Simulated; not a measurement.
## Run report: Ag12I, geometry relaxation (part 2 of 2)

Ag12I (slab, 13 atoms in the cell); DFT PBE+D3(BJ), scalar-relativistic, plane waves, PAW, no spin polarisation; cutoff 420 eV, 6×6×1 k-mesh, Gaussian smearing of 0.1 eV. The structure derives from an entry of the Crystallography Open Database. The input holds or restrains some coordinates.

Geometry of the input (Å; fractional positions):
```
4.9888  0.0000  0.0000
-2.4944  4.3205  0.0000
0.0000  0.0000  26.0553
Ag -0.0000  0.3333  0.3262
Ag 0.3333  0.0000  0.3262
Ag 0.6667  0.6667  0.3262
Ag 0.3333  0.3333  0.4165
Ag 0.6667  0.0000  0.4165
Ag -0.0000  0.6667  0.4165
Ag 0.6667  0.3333  0.5062
Ag 0.0000  0.0000  0.5062
Ag 0.3333  0.6667  0.5062
Ag -0.0000  0.3333  0.5968
Ag 0.3333  0.0000  0.5968
Ag 0.6667  0.6667  0.5968
I  -0.0000  0.6667  0.6858
```

Output, continued:
```
--- Forces (eV/Å), atoms counted from 1 ---
  atom   1  Ag    -0.01590663     0.02755110    -0.01455087
  atom   2  Ag    -0.01590663    -0.02755110    -0.01455087
  atom   3  Ag     0.03181327     0.00000000    -0.01455087
  atom   4  Ag    -0.00000000     0.00000000    -0.03717966
  atom   5  Ag     0.00000000    -0.00000000    -0.03717966
  atom   6  Ag     0.00000000    -0.00000000     0.11450996
  atom   7  Ag     0.00243541     0.00421826    -0.00055978
  atom   8  Ag     0.00243541    -0.00421826    -0.00055978
  atom   9  Ag    -0.00487083    -0.00000000    -0.00055978
  atom  10  Ag    -0.00169372     0.00293360     0.00428252
  atom  11  Ag    -0.00169372    -0.00293360     0.00428252
  atom  12  Ag     0.00338743     0.00000000     0.00428252
  atom  13  I      0.00000000    -0.00000000    -0.00765789
  max |Σ_I F_I| component: 8.34e-6 eV/Å
--- Band table (eV; the first three rows and the last of 7) ---
  k-point 0: bands = ["-87.7796", "-87.7601", "-87.7531", "-87.7418", "-87.7287", "-87.7287", "-87.6926", "-87.6793", "-87.6793", "-87.5590", "-87.5456", "-87.5456", "-51.3036", "-51.2891", "-51.2891", "-51.2775", "-51.2775", "-51.2724", "-51.2679", "-51.2421", "-51.2421", "-51.2351", "-51.2351", "-51.2309", "-51.2305", "-51.2196", "-51.2108", "-51.1988", "-51.1884", "-51.1884", "-51.1832", "-51.1832", "-51.1492", "-51.1492", "-51.1343", "-51.1343", "-51.1313", "-51.1175", "-51.1175", "-51.0697", "-51.0697", "-51.0677", "-51.0670", "-51.0220", "-51.0106", "-51.0106", "-50.9793", "-50.9793", "-41.0119", "-40.9835", "-40.9835", "-40.8981", "-40.8981", "-8.6275", "-3.2702", "-2.4135", "-2.1572", "-1.9637", "-1.4460", "-1.4354", "-1.4354", "-1.4163", "-1.4163", "-1.4079", "-1.1163", "-1.0941", "-1.0941", "-1.0816", "-0.9173", "-0.9173", "-0.8599", "-0.8599", "-0.7809", "-0.6177", "-0.5984", "-0.5984", "-0.5531", "-0.5531", "-0.4989", "-0.4989", "-0.4580", "-0.4531", "-0.4517", "-0.4517", "-0.3857", "-0.3800", "-0.3800", "-0.2523", "-0.2523", "-0.2453", "-0.1211", "-0.1189", "-0.0988", "-0.0988", "0.3359", "0.3359", "0.3957", "0.4124", "0.4522", "0.4522", "0.4809", "0.4809", "0.5452", "0.5452", "0.6232", "0.7122", "0.7122", "0.8894", "0.8894", "1.0123", "1.0123", "1.1122", "1.1122", "1.1228", "1.1332", "1.1786", "1.1786", "1.9933", "2.5067", "2.5067", "3.8183", "5.7306", "7.6018", "7.6018", "7.7289", "7.7943", "7.7943", "7.9042", "8.2475", "8.4669", "8.4669", "8.5293", "8.5436", "8.7947", "8.9060", "8.9060", "9.3163", "9.5353", "10.0203", "10.0203", "10.0621", "10.2515", "10.2515", "10.3496", "11.0073", "11.0073", "11.0478"]
  k-point 1: bands = ["-87.7790", "-87.7601", "-87.7536", "-87.7408", "-87.7293", "-87.7291", "-87.6916", "-87.6799", "-87.6796", "-87.5579", "-87.5462", "-87.5460", "-51.3035", "-51.3005", "-51.2978", "-51.2798", "-51.2751", "-51.2624", "-51.2590", "-51.2481", "-51.2419", "-51.2386", "-51.2340", "-51.2250", "-51.2153", "-51.2129", "-51.2049", "-51.1971", "-51.1938", "-51.1872", "-51.1825", "-51.1789", "-51.1612", "-51.1524", "-51.1383", "-51.1350", "-51.1299", "-51.1239", "-51.1196", "-51.0874", "-51.0820", "-51.0466", "-51.0439", "-51.0210", "-51.0112", "-51.0110", "-50.9906", "-50.9823", "-41.0119", "-40.9835", "-40.9835", "-40.8981", "-40.8981", "-8.6081", "-3.0225", "-2.1867", "-1.9895", "-1.7740", "-1.7216", "-1.5827", "-1.5539", "-1.5248", "-1.4400", "-1.3231", "-1.2706", "-1.1857", "-1.1531", "-1.0989", "-1.0831", "-0.9996", "-0.9531", "-0.9211", "-0.7719", "-0.7103", "-0.6644", "-0.6451", "-0.6389", "-0.5121", "-0.4729", "-0.4449", "-0.4332", "-0.4250", "-0.3975", "-0.3670", "-0.3577", "-0.3183", "-0.2990", "-0.2676", "-0.1909", "-0.1400", "-0.1323", "0.0391", "0.0561", "0.1006", "0.1743", "0.2454", "0.3257", "0.3594", "0.4281", "0.4333", "0.4814", "0.5125", "0.5345", "0.6328", "0.6752", "0.7137", "0.7758", "0.7983", "0.8635", "0.9804", "1.0361", "1.1243", "1.1685", "1.1722", "1.2466", "1.2849", "1.3266", "2.2847", "2.4353", "2.4887", "4.2358", "5.0862", "5.8665", "6.0656", "6.2896", "6.6648", "7.1234", "7.4642", "7.6095", "8.4634", "8.7129", "8.8686", "9.1495", "9.3489", "9.3744", "9.4961", "9.7004", "9.9438", "10.1557", "10.3405", "10.5021", "10.6342", "10.8902", "11.2289", "11.3928", "11.5789", "11.7803"]
  k-point 2: bands = ["-87.7778", "-87.7599", "-87.7551", "-87.7381", "-87.7313", "-87.7298", "-87.6889", "-87.6819", "-87.6803", "-87.5551", "-87.5483", "-87.5467", "-51.3167", "-51.2939", "-51.2930", "-51.2891", "-51.2748", "-51.2631", "-51.2528", "-51.2390", "-51.2374", "-51.2333", "-51.2275", "-51.2260", "-51.2129", "-51.2026", "-51.2000", "-51.1965", "-51.1923", "-51.1907", "-51.1860", "-51.1679", "-51.1669", "-51.1617", "-51.1551", "-51.1388", "-51.1290", "-51.1276", "-51.1244", "-51.1000", "-51.0765", "-51.0247", "-51.0210", "-51.0202", "-51.0175", "-51.0128", "-51.0117", "-50.9912", "-41.0119", "-40.9835", "-40.9835", "-40.8981", "-40.8981", "-8.5688", "-2.3716", "-1.9701", "-1.8913", "-1.8401", "-1.6764", "-1.6328", "-1.5876", "-1.5802", "-1.5610", "-1.4338", "-1.3979", "-1.3665", "-1.3088", "-1.1823", "-1.0858", "-1.0512", "-0.9990", "-0.9328", "-0.8861", "-0.8671", "-0.7919", "-0.7014", "-0.6650", "-0.6086", "-0.5509", "-0.5176", "-0.4509", "-0.4284", "-0.4016", "-0.3132", "-0.2758", "-0.2047", "-0.1235", "-0.1162", "-0.0909", "-0.0472", "-0.0355", "0.0811", "0.1003", "0.1266", "0.2130", "0.2707", "0.2910", "0.3948", "0.4756", "0.5286", "0.5462", "0.6001", "0.6312", "0.6937", "0.8112", "0.8248", "0.9073", "0.9848", "1.0138", "1.0805", "1.1259", "1.2022", "1.2196", "1.2413", "1.3351", "1.3553", "1.6574", "2.0170", "2.3865", "2.8623", "3.0827", "3.7592", "4.8715", "5.0688", "5.2694", "5.6474", "6.0652", "6.3574", "7.1212", "7.5378", "8.4320", "8.9320", "9.1687", "9.2854", "9.7118", "9.9851", "10.4254", "10.5166", "10.9861", "11.0786", "11.3228", "11.4422", "11.5041", "11.7656", "12.0356", "12.2432", "12.5503"]
  k-point 6: bands = ["-87.7770", "-87.7579", "-87.7579", "-87.7332", "-87.7332", "-87.7328", "-87.6844", "-87.6844", "-87.6824", "-87.5500", "-87.5500", "-87.5500", "-51.2943", "-51.2943", "-51.2895", "-51.2817", "-51.2765", "-51.2765", "-51.2479", "-51.2479", "-51.2435", "-51.2291", "-51.2271", "-51.2271", "-51.2127", "-51.2127", "-51.2047", "-51.1962", "-51.1962", "-51.1932", "-51.1755", "-51.1755", "-51.1719", "-51.1477", "-51.1477", "-51.1460", "-51.1290", "-51.1272", "-51.1272", "-51.0744", "-51.0738", "-51.0738", "-51.0145", "-51.0144", "-51.0144", "-51.0038", "-51.0038", "-51.0034", "-41.0119", "-40.9835", "-40.9835", "-40.8981", "-40.8981", "-8.5393", "-1.9163", "-1.9139", "-1.9139", "-1.8785", "-1.8785", "-1.8434", "-1.7020", "-1.7020", "-1.6862", "-1.6079", "-1.6079", "-1.6057", "-1.3828", "-1.3828", "-1.3826", "-1.1463", "-1.1463", "-1.1312", "-0.7311", "-0.6764", "-0.6764", "-0.5081", "-0.4771", "-0.4771", "-0.3973", "-0.3973", "-0.3284", "-0.3108", "-0.3108", "-0.2681", "-0.0359", "0.0452", "0.0452", "0.1355", "0.1394", "0.1394", "0.3891", "0.3891", "0.4097", "0.5648", "0.5648", "0.5720", "0.7098", "0.7098", "0.7514", "0.7612", "0.8307", "0.8307", "0.8806", "0.8806", "0.8870", "0.9518", "0.9856", "0.9856", "1.0463", "1.0463", "1.0494", "1.0622", "1.1287", "1.1287", "1.2548", "1.2548", "1.2557", "1.5154", "1.5591", "1.5591", "2.3688", "2.3688", "2.8492", "4.1187", "4.1187", "4.7328", "6.3974", "6.3974", "7.0006", "8.7475", "8.7475", "9.3837", "10.1371", "10.1371", "10.6828", "10.6828", "10.8206", "11.0411", "11.1626", "11.1626", "11.3791", "11.6584", "11.6584", "11.6614", "11.9480", "11.9480", "12.2189"]
--- Relaxed structure (4 steps of the walk, 4 accepted, 0 SCFs on fresh bases) ---
  F+E_penalty+E_count = -98604.51295561 eV   max|allowed force component| = 7.658e-3 eV/Å
  atoms:
    - { symbol: Ag, position: [2.7755575615628914e-17, 0.33333333333333337, 0.32622924940000003] }
    - { symbol: Ag, position: [0.3333333333333333, 5.978123978785019e-17, 0.32622924940000003] }
    - { symbol: Ag, position: [0.6666666666666667, 0.6666666666666669, 0.32622924940000003] }
    - { symbol: Ag, position: [0.33333333333333337, 0.3333333333333334, 0.4164898087] }
    - { symbol: Ag, position: [0.6666666666666667, 6.903309832545073e-17, 0.4164898087] }
    - { symbol: Ag, position: [5.551115123125783e-17, 0.6666666666666667, 0.4164898087] }
    - { symbol: Ag, position: [0.6649557995383958, 0.33162246620506247, 0.5064038053897192] }
    - { symbol: Ag, position: [3.2526065174565133e-19, 0.0017108671282709262, 0.5064038053897192] }
    - { symbol: Ag, position: [0.3350442004616042, 0.6666666666666669, 0.5064038053897192] }
    - { symbol: Ag, position: [2.7755575615628914e-17, 0.3262058913710617, 0.5961364221991933] }
    - { symbol: Ag, position: [0.34046077529560503, 0.007127441962271726, 0.5961364221991933] }
    - { symbol: Ag, position: [0.6595392247043952, 0.6666666666666669, 0.5961364221991933] }
    - { symbol: I, position: [5.551115123125783e-17, 0.6666666666666667, 0.6851694957571429] }
```

Trajectory as extended XYZ (Å, eV, eV/Å), 4 frames, from step=1 to step=4:
```
13
Lattice="4.9888 0.0000 0.0000 -2.4944 4.3205 0.0000 0.0000 0.0000 26.0553" Properties=species:S:1:pos:R:3:forces:R:3 step=1 energy=-98604.49474
Ag   -0.8315    1.4402    8.5000   -0.0133   0.0231  -0.0121
Ag    1.6629    0.0000    8.5000   -0.0133  -0.0231  -0.0121
Ag    1.6629    2.8803    8.5000    0.0266   0.0000  -0.0121
Ag    0.8315    1.4402   10.8518    0.0000   0.0000  -0.0463
Ag    3.3259    0.0000   10.8518    0.0000   0.0000  -0.0463
Ag   -1.6629    2.8803   10.8518    0.0000   0.0000   0.0678
Ag    2.4944    1.4402   13.1889   -0.0467  -0.0809   0.0998
Ag    0.0000    0.0000   13.1889   -0.0467   0.0809   0.0998
Ag    0.0000    2.8803   13.1889    0.0934   0.0000   0.0998
Ag   -0.8315    1.4402   15.5493    0.1378  -0.2386  -0.1267
Ag    1.6629    0.0000   15.5493    0.1378   0.2386  -0.1267
Ag    1.6629    2.8803   15.5493   -0.2755   0.0000  -0.1267
I    -1.6629    2.8803   17.8693    0.0000   0.0000   0.1425
13
Lattice="4.9888 0.0000 0.0000 -2.4944 4.3205 0.0000 0.0000 0.0000 26.0553" Properties=species:S:1:pos:R:3:forces:R:3 step=2 energy=-98604.50651
Ag   -0.8315    1.4402    8.5000   -0.0170   0.0294  -0.0160
Ag    1.6629    0.0000    8.5000   -0.0170  -0.0294  -0.0160
Ag    1.6629    2.8803    8.5000    0.0339   0.0000  -0.0160
Ag    0.8315    1.4402   10.8518    0.0000   0.0000  -0.0189
Ag    3.3259    0.0000   10.8518    0.0000   0.0000  -0.0189
Ag   -1.6629    2.8803   10.8518    0.0000   0.0000   0.1563
Ag    2.4871    1.4275   13.2021    0.0338   0.0585  -0.1213
Ag   -0.0073    0.0126   13.2021    0.0338  -0.0585  -0.1213
Ag    0.0146    2.8803   13.2021   -0.0675   0.0000  -0.1213
Ag   -0.8073    1.3982   15.5162   -0.0510   0.0884   0.1150
Ag    1.6872    0.0419   15.5162   -0.0510  -0.0884   0.1150
Ag    1.6145    2.8803   15.5162    0.1021   0.0000   0.1150
I    -1.6629    2.8803   17.8353    0.0000   0.0000  -0.0516
13
Lattice="4.9888 0.0000 0.0000 -2.4944 4.3205 0.0000 0.0000 0.0000 26.0553" Properties=species:S:1:pos:R:3:forces:R:3 step=3 energy=-98604.51295
Ag   -0.8315    1.4402    8.5000   -0.0159   0.0276  -0.0145
Ag    1.6629    0.0000    8.5000   -0.0159  -0.0276  -0.0145
Ag    1.6629    2.8803    8.5000    0.0318   0.0000  -0.0145
Ag    0.8315    1.4402   10.8518    0.0000   0.0000  -0.0372
Ag    3.3259    0.0000   10.8518    0.0000   0.0000  -0.0372
Ag   -1.6629    2.8803   10.8518    0.0000   0.0000   0.1145
Ag    2.4902    1.4328   13.1945    0.0024   0.0042  -0.0006
Ag   -0.0043    0.0074   13.1945    0.0024  -0.0042  -0.0006
Ag    0.0085    2.8803   13.1945   -0.0049   0.0000  -0.0006
Ag   -0.8137    1.4094   15.5325   -0.0017   0.0029   0.0043
Ag    1.6807    0.0308   15.5325   -0.0017  -0.0029   0.0043
Ag    1.6274    2.8803   15.5325    0.0034   0.0000   0.0043
I    -1.6629    2.8803   17.8523    0.0000   0.0000  -0.0077
13
Lattice="4.9888 0.0000 0.0000 -2.4944 4.3205 0.0000 0.0000 0.0000 26.0553" Properties=species:S:1:pos:R:3:forces:R:3 step=4 energy=-98604.51296
Ag   -0.8315    1.4402    8.5000   -0.0159   0.0276  -0.0146
Ag    1.6629    0.0000    8.5000   -0.0159  -0.0276  -0.0146
Ag    1.6629    2.8803    8.5000    0.0318   0.0000  -0.0146
Ag    0.8315    1.4402   10.8518    0.0000   0.0000  -0.0372
Ag    3.3259    0.0000   10.8518    0.0000   0.0000  -0.0372
Ag   -1.6629    2.8803   10.8518    0.0000   0.0000   0.1145
Ag    2.4902    1.4328   13.1945    0.0024   0.0042  -0.0006
Ag   -0.0043    0.0074   13.1945    0.0024  -0.0042  -0.0006
Ag    0.0085    2.8803   13.1945   -0.0049   0.0000  -0.0006
Ag   -0.8137    1.4094   15.5325   -0.0017   0.0029   0.0043
Ag    1.6807    0.0308   15.5325   -0.0017  -0.0029   0.0043
Ag    1.6274    2.8803   15.5325    0.0034   0.0000   0.0043
I    -1.6629    2.8803   17.8523    0.0000   0.0000  -0.0077
```

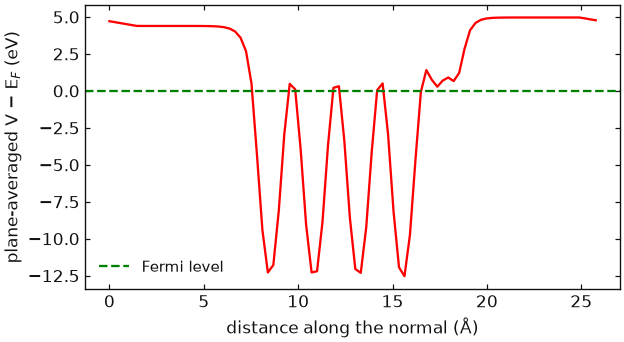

Plane average of the electrostatic potential energy of an electron across the cell, from the Fermi level. The vacuum level lies 4.96 eV above the Fermi level on the upper side and 4.39 eV on the lower.

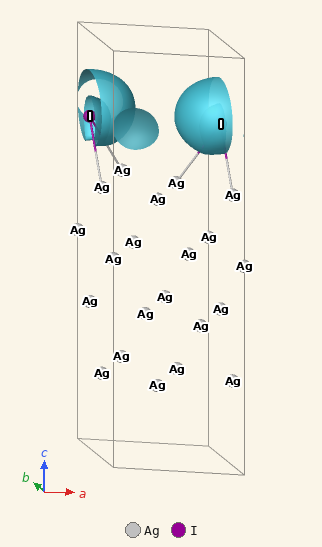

Isosurface of the ELF at 0.6 (cyan), seen slightly off an axis. Core shells and regions of very low density are left out. Sticks mark near contacts. Profiles from the grid: Ag–I (2.88 Å): the ELF peaks at about 0.60 in the valence shell of I, 1.2 Å from its nucleus, and drops to about 0.15 between the two atoms; no shared pair; the contact is polar. In a PAW calculation such maps are meaningful between the atoms, not at the nuclei.

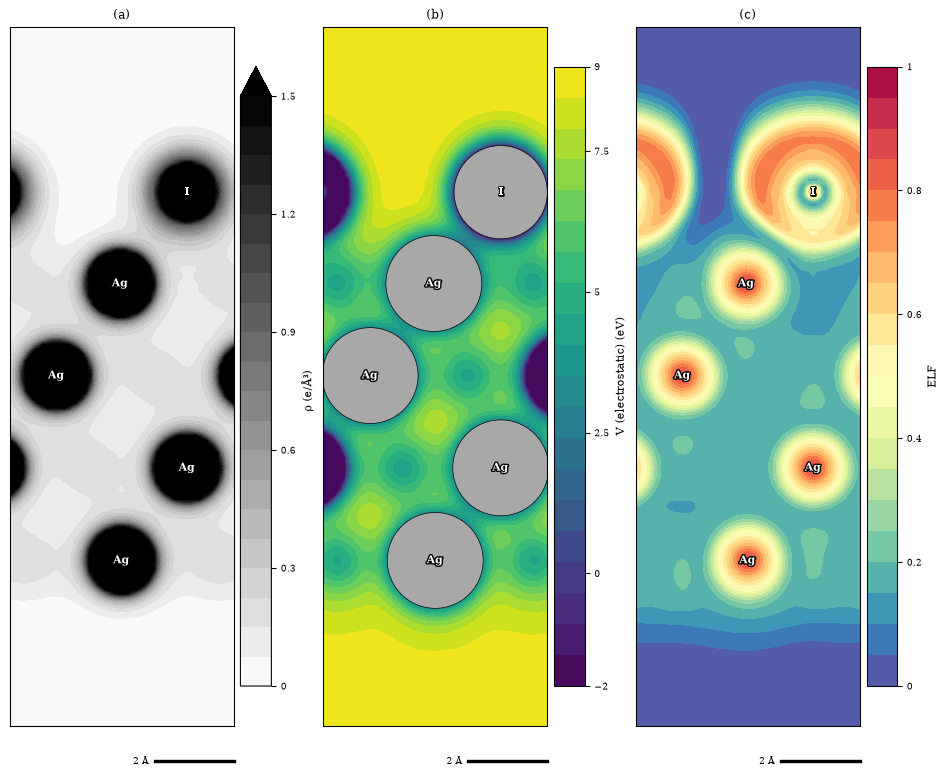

(a) valence electron density; (b) electrostatic potential (local pseudopotential plus Hartree) felt by an electron; (c) electron localisation function on the (100) plane of the calculation cell, a cut from vacuum to vacuum. Grey discs, where drawn, cover atomic cores. Ag–I (2.88 Å): the density is about 0.3 e/Å³ at the midpoint; the ELF peaks at about 0.60 in the valence shell of I, 1.2 Å from its nucleus, and drops to about 0.15 between the two atoms; no shared pair; the contact is polar. The density dies away to nearly zero in the vacuum. The strong features right at Ag lie inside the PAW spheres (semicore, d or f shells) and say nothing about bonding.

The PBE+D3(BJ) relaxation behind this (13 atoms in its input) took 40 s of wall time on 4 threads of Intel Xeon Platinum 8488C (Sapphire Rapids), with a peak memory of 2 GiB. Launch command: `dft run input.yaml --threads 4 --pin off --max-ram 10240MiB --backend cpu --events-out ev --progress --plain --runs-dir out`. The host was shared, and the program was a development build.
